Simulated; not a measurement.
## Mending a geometry relaxation on BaTiO₃

System: BaTiO₃ (P1, 5 atoms in the cell).
Method of run A: DFT r2SCAN, scalar-relativistic, plane waves, PAW, no spin polarisation.

The structure derives from an entry of the Crystallography Open Database. The run did not end well. Text and figures count atoms from 1; the logs count them from 0 in places.

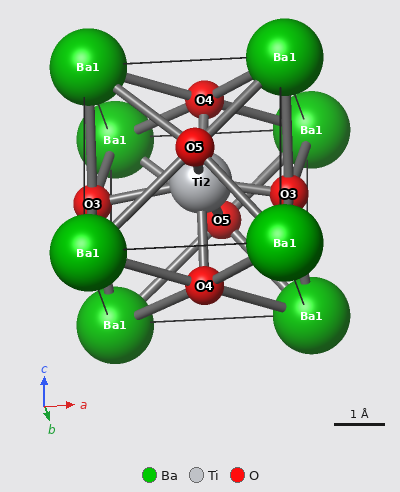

Figure 1. The input geometry (ball-and-stick view of the cell of the calculation, seen at an oblique angle; atoms are numbered from 1 in the order of the input). An atom can appear more than once, as a periodic image.

**Input file, run A**
```yaml
crystal:
  lattice:
    - [3.9841, 0.0, 0.0]
    - [0.0, 2.83705, 2.8458]
    - [0.0, -2.83705, 2.8458]
  atoms:
    - { symbol: Ba, position: [0.0138011806, 0.0561166002, 0.0147252315] }
    - { symbol: Ti, position: [0.5328663837, 0.4414187065, 0.5196417229] }
    - { symbol: O, position: [-0.0263331701, 0.5128668612, 0.4591433742] }
    - { symbol: O, position: [0.5443784936, 0.5066139691, 0.9860215468] }
    - { symbol: O, position: [0.5653292408, 0.9919850691, 0.5292642665] }
basis:
  ecutwfc: 500
kpoints:
  mp_grid: { grid: [6, 6, 6] }
hamiltonian:
  xc: r2scan
scf:
  occupations: { method: gaussian, width: 0.02 }
output:
  forces: true
  stress: true
  eigenvalues: true
relax:
  adjacent_minimum: "off"
  f_tol: 0.005
  max_steps: 2
  cell: { stress_tol: 0.05 }
```

Launched with:
```bash
dft run input.yaml --threads 1 --pin off --max-ram 2560MiB --backend cpu --events-out ev --progress --plain --runs-dir out
```

Hardware: 1 thread of Intel Xeon @ 2.50GHz (Skylake/Cascade Lake), 189 GiB of memory available, shared host.

**Output, shortened to warnings, some set-up lines, iterations and results (run A)**
```
Error: variable-cell relaxation did not converge after 2 steps: max|allowed force component| = 7.84e-1 eV/Å (threshold 5.0e-3), largest principal stress residual = 2.80e0 GPa on the free part of the cell (threshold 5.0e-2). Raise `relax.max_steps` over both its present limit and 2, loosen the thresholds, or start from a cell closer to the target (`relax.cell.p_target` or …
Basis set: ecut = 500 eV, 1639 PW (Γ), exchange–correlation on 120×120×120 points (64 copies of the dense FFT grid, shifted against one another)
Symmetry: 1 space group operations
k-points: 112 of 216 (time reversal used)
Initial density: superposition of atomic densities (neutral atoms: chi_scale 0, normalization atom), corrected by the library's trained network
[...]
SCF iter   1: F=—  HF=-10182.666847 eV  |F-HF|=—  |Δ(HF+E_count)|=         —  Δρ=2.17e-2  dr2=3.79e-1  dr2_τ=2.74e-1  ethr=1.77e-3  ⟨swp⟩=6.5  Hψ=14590  notcnv=0
SCF iter   2: F=—  HF=-10182.786240 eV  |F-HF|=—  |Δ(HF+E_count)|=   1.19e-1  Δρ=1.15e-2  dr2=5.43e-2  dr2_τ=2.14e-2  ethr=9.47e-4  ⟨swp⟩=3.6  Hψ=6468  notcnv=0  defer=112
SCF iter   3: F=—  HF=-10182.778904 eV  |F-HF|=—  |Δ(HF+E_count)|=   7.34e-3  Δρ=3.67e-3  dr2=6.05e-3  dr2_τ=4.47e-4  ethr=1.36e-4  ⟨swp⟩=2.0  Hψ=4145  notcnv=0  defer=112
SCF iter   4: F=—  HF=-10182.778164 eV  |F-HF|=—  |Δ(HF+E_count)|=   7.40e-4  Δρ=1.58e-3  dr2=1.21e-3  dr2_τ=1.64e-4  ethr=1.51e-5  ⟨swp⟩=2.0  Hψ=4933  notcnv=0  defer=112
SCF iter   5: F=—  HF=-10182.777992 eV  |F-HF|=—  |Δ(HF+E_count)|=   1.72e-4  Δρ=3.89e-4  dr2=7.81e-5  dr2_τ=6.32e-6  ethr=3.03e-6  ⟨swp⟩=2.3  Hψ=3643  notcnv=0  defer=112
[... 16 lines ...]
SCF iter  11: F=—  HF=-10183.719102 eV  |F-HF|=—  |Δ(HF+E_count)|=   1.74e-9  Δρ=7.89e-7  dr2=4.37e-10  dr2_τ=2.76e-11  ethr=1.16e-11  ⟨swp⟩=2.3  Hψ=4762  notcnv=0  defer=49
SCF iter  12: F=—  HF=-10183.719102 eV  |F-HF|=—  |Δ(HF+E_count)|=  1.31e-10  Δρ=3.47e-7  dr2=7.26e-11  dr2_τ=8.05e-12  ethr=1.09e-12  ⟨swp⟩=2.0  Hψ=4398  notcnv=0  defer=49
SCF iter  13: F=-10183.719102 eV  HF=-10183.719102 eV  |F-HF|=3.64e-12  |Δ(HF+E_count)|=  7.28e-12  Δρ=1.33e-7  dr2=1.06e-11  dr2_τ=1.28e-12  ethr=1.00e-12  ⟨swp⟩=6.3  …
SCF 2 converged in 13 iterations: F = -10183.719102 eV  dr2 = 1.06e-11
relax step   2: F+E_penalty+E_count = -10183.71910177 eV  Δ(F+E_penalty+E_count) = -9.411e-1 eV  max|allowed force component| = 7.836e-1 eV/Å  Δτ_max = 0.1974 Å  P = -0.461 …
Step failed. What follows is not a result of the run: it is the report of the last solve that finished, which converged after 13 SCF iterations.
Free energy (F): -10183.719102 eV
Harris-Foulkes:  -10183.719102 eV  (|F-HF|=3.64e-12)
Internal energy: -10183.719102 eV  (E = F + TS)
E sigma→0 (E₀):  -10183.719102 eV
Fermi energy:    10.912270 eV
--- Per-component energies (eV) ---
  E_band       = -191.292127
  E_kinetic    = 973.766483
  E_local      = -2184.701539  (includes V_loc(G=0)·N_el)
  E_nonlocal   = 200.059044
  E_hartree    = 854.146048
  E_xc         = -474.968666
  E_vxc        = -603.999188  (∫ρ·V_xc dr)
  E_paw        = -6785.437559  (= ΣΔE_a)
  E_vpaw       = -321.663081  (= ΣTr[D̂ρ^β])
  E_aug_tail   = 0.003559  (compensation charges beyond the density's cutoff)
  E_vtau       = 36.950486  (kinetic-family band-sum trace: ∫τ·v_τ [+ j·A + Jᵃ·Aᵃ] dr)
  E_ewald      = -2766.307606
  E_core_change = -0.278864  (= ΣΔE_core)
  E_smearing   = -0.000000  (= −TS)
  E_closure    = 0.000000  (closes the sum)
  Σ components = -10183.719102   (vs F -10183.719102, Δ=0.00e0)
--- Forces (eV/Å), atoms counted from 1 ---
  atom   1  Ba     0.31177513    -0.24086113    -0.35537101
  atom   2  Ti    -0.19755012     0.19751787     0.43922653
  atom   3  O      0.78356794    -0.18857595     0.37311675
  atom   4  O     -0.31102761     0.12233843     0.01117297
  atom   5  O     -0.58677827     0.10948863    -0.46818326
  max |Σ_I F_I| component: 9.21e-5 eV/Å
--- Stress (GPa, compression-positive) ---
        0.339810       0.174397       0.166761
        0.174394      -0.506299       1.844238
        0.166759       1.844238      -1.451097
  P = ⅓ Tr σ = -0.5392 GPa (-5.392 kbar)
End of that report.
Error: variable-cell relaxation did not converge after 2 steps: max|allowed force component| = 7.84e-1 eV/Å (threshold 5.0e-3), largest principal stress residual = 2.80e0 GPa on the free part of the cell (threshold 5.0e-2). Raise `relax.max_steps` over both its present limit and 2, loosen the …
```

What should be changed in this input?

Answer. The run did not converge: “variable-cell relaxation did not converge after 2 steps: max|allowed force component| = 7.84e-1 eV/Å (threshold 5.0e-3), largest principal stress residual = 2.80e0 GPa on the free part of the cell (threshold 5.0e-2). Raise `relax.max_steps` over both its present limit and 2, loosen the thresholds, or start from a cell closer to the target (`relax.cell.p_target` or `relax.cell.sigma_target`) …” Its last values aren't those of a finished run.

A run of the same system that converges differs from this input as follows (lines with − go, lines with + come):
```diff
-  max_steps: 2
+  max_steps: 100
```

**Output, shortened to warnings, some set-up lines, iterations and results (run B)**
```
Basis set: ecut = 500 eV, 1639 PW (Γ), exchange–correlation on 120×120×120 points (64 copies of the dense FFT grid, shifted against one another)
Symmetry: 1 space group operations
k-points: 112 of 216 (time reversal used)
Initial density: superposition of atomic densities (neutral atoms: chi_scale 0, normalization atom), corrected by the library's trained network
[...]
SCF iter   1: F=—  HF=-10182.666847 eV  |F-HF|=—  |Δ(HF+E_count)|=         —  Δρ=2.17e-2  dr2=3.79e-1  dr2_τ=2.74e-1  ethr=1.77e-3  ⟨swp⟩=6.5  Hψ=14590  notcnv=0
SCF iter   2: F=—  HF=-10182.786240 eV  |F-HF|=—  |Δ(HF+E_count)|=   1.19e-1  Δρ=1.15e-2  dr2=5.43e-2  dr2_τ=2.14e-2  ethr=9.47e-4  ⟨swp⟩=3.6  Hψ=6468  notcnv=0  defer=112
SCF iter   3: F=—  HF=-10182.778904 eV  |F-HF|=—  |Δ(HF+E_count)|=   7.34e-3  Δρ=3.67e-3  dr2=6.05e-3  dr2_τ=4.47e-4  ethr=1.36e-4  ⟨swp⟩=2.0  Hψ=4145  notcnv=0  defer=112
SCF iter   4: F=—  HF=-10182.778164 eV  |F-HF|=—  |Δ(HF+E_count)|=   7.40e-4  Δρ=1.58e-3  dr2=1.21e-3  dr2_τ=1.64e-4  ethr=1.51e-5  ⟨swp⟩=2.0  Hψ=4933  notcnv=0  defer=112
SCF iter   5: F=—  HF=-10182.777992 eV  |F-HF|=—  |Δ(HF+E_count)|=   1.72e-4  Δρ=3.89e-4  dr2=7.81e-5  dr2_τ=6.32e-6  ethr=3.03e-6  ⟨swp⟩=2.3  Hψ=3643  notcnv=0  defer=112
[... 85 lines ...]
SCF iter   3: F=—  HF=-10183.837527 eV  |F-HF|=—  |Δ(HF+E_count)|=   4.10e-6  Δρ=3.44e-6  dr2=4.91e-9  dr2_τ=1.29e-9  ethr=1.10e-10  ⟨swp⟩=2.0  Hψ=4784  notcnv=0
SCF iter   4: F=—  HF=-10183.837527 eV  |F-HF|=—  |Δ(HF+E_count)|=   2.28e-9  Δρ=9.23e-7  dr2=4.56e-10  dr2_τ=8.19e-11  ethr=1.23e-11  ⟨swp⟩=2.0  Hψ=4345  notcnv=0
SCF iter   5: F=-10183.837527 eV  HF=-10183.837527 eV  |F-HF|=1.51e-10  |Δ(HF+E_count)|=  1.82e-12  Δρ=4.09e-7  dr2=2.47e-11  dr2_τ=2.07e-11  ethr=1.00e-12  ⟨swp⟩=2.5  …
SCF 10 converged in 5 iterations: F = -10183.837527 eV  dr2 = 2.47e-11
relax step  10: F+E_penalty+E_count = -10183.83752699 eV  Δ(F+E_penalty+E_count) = -3.451e-4 eV  max|allowed force component| = 3.684e-4 eV/Å  Δτ_max = 0.0000 Å  P = -0.014 …
basis re-selected at this cell: Δ(F+E_penalty+E_count) = -3.451e-4 eV, ΔP = -0.014 GPa vs the last step (what re-selecting the basis moved, of the pressure what is left beyond the Pulay correction that the steps carried, after the strain that the cell walked since its last selection, with what the …
SCF converged after 5 iterations
Free energy (F): -10183.837527 eV
Harris-Foulkes:  -10183.837527 eV  (|F-HF|=1.51e-10)
Internal energy: -10183.837527 eV  (E = F + TS)
E sigma→0 (E₀):  -10183.837527 eV
Fermi energy:    11.136507 eV
--- Per-component energies (eV) ---
  E_band       = -181.862952
  E_kinetic    = 974.143256
  E_local      = -2139.772750  (includes V_loc(G=0)·N_el)
  E_nonlocal   = 199.852081
  E_hartree    = 836.368217
  E_xc         = -475.242217
  E_vxc        = -604.265634  (∫ρ·V_xc dr)
  E_paw        = -6785.308776  (= ΣΔE_a)
  E_vpaw       = -321.424656  (= ΣTr[D̂ρ^β])
  E_aug_tail   = 0.003183  (compensation charges beyond the density's cutoff)
  E_vtau       = 36.865045  (kinetic-family band-sum trace: ∫τ·v_τ [+ j·A + Jᵃ·Aᵃ] dr)
  E_ewald      = -2793.601658
  E_core_change = -0.278864  (= ΣΔE_core)
  E_smearing   = -0.000000  (= −TS)
  E_closure    = 0.000000  (closes the sum)
  Σ components = -10183.837527   (vs F -10183.837527, Δ=0.00e0)
--- Forces (eV/Å), atoms counted from 1 ---
  atom   1  Ba     0.00020095    -0.00002924    -0.00000570
  atom   2  Ti     0.00036653    -0.00011404    -0.00008968
  atom   3  O     -0.00032025    -0.00008468    -0.00004055
  atom   4  O     -0.00014627     0.00007018    -0.00010104
  atom   5  O     -0.00011026     0.00013759     0.00015617
  max |Σ_I F_I| component: 8.08e-5 eV/Å
--- Stress (GPa, compression-positive) ---
       -0.011391      -0.001776      -0.000200
       -0.001776      -0.016208      -0.000035
       -0.000200      -0.000035      -0.014110
  P = ⅓ Tr σ = -0.0139 GPa (-0.139 kbar)
--- Relaxed structure (9 steps of the walk, 8 accepted, 1 SCFs on fresh bases) ---
  F+E_penalty+E_count = -10183.83752699 eV   max|allowed force component| = 3.684e-4 eV/Å   (the final SCF, on the basis selected at the relaxed cell)
  cell:  # Å, volume = 65.1476 Å³
    - [4.02309998100085, -0.010145282427088079, 7.613495709761478e-6]
    - [-0.007218947070525186, 2.8506105878515595, 2.8402792735177362]
[...]
```

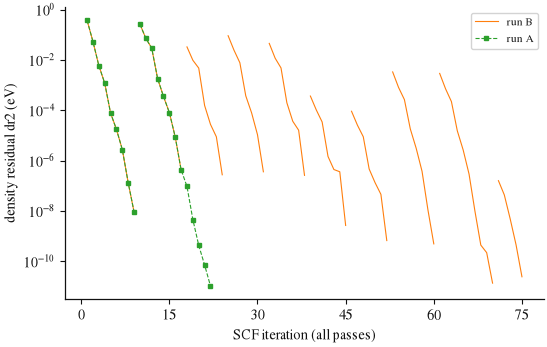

Figure 2. Convergence of the two runs: density residual dr2 against the SCF iteration. A break in a curve parts two SCF passes. Run B takes 75 iterations in all, and run A stops after 22.

**The two runs side by side**

```tsv
quantity	run A	run B
outcome	not converged	converged
free energy per atom (eV)	–	−2036.7675
gap on the mesh (eV)	–	2.87
pressure (GPa)	–	−0.01
volume per atom (Å³)	–	13.03
largest force (eV/Å)	–	0.000
SCF iterations	–	75
irreducible k-points	–	112
wall time (shared host)	3.5 min	14 min
```
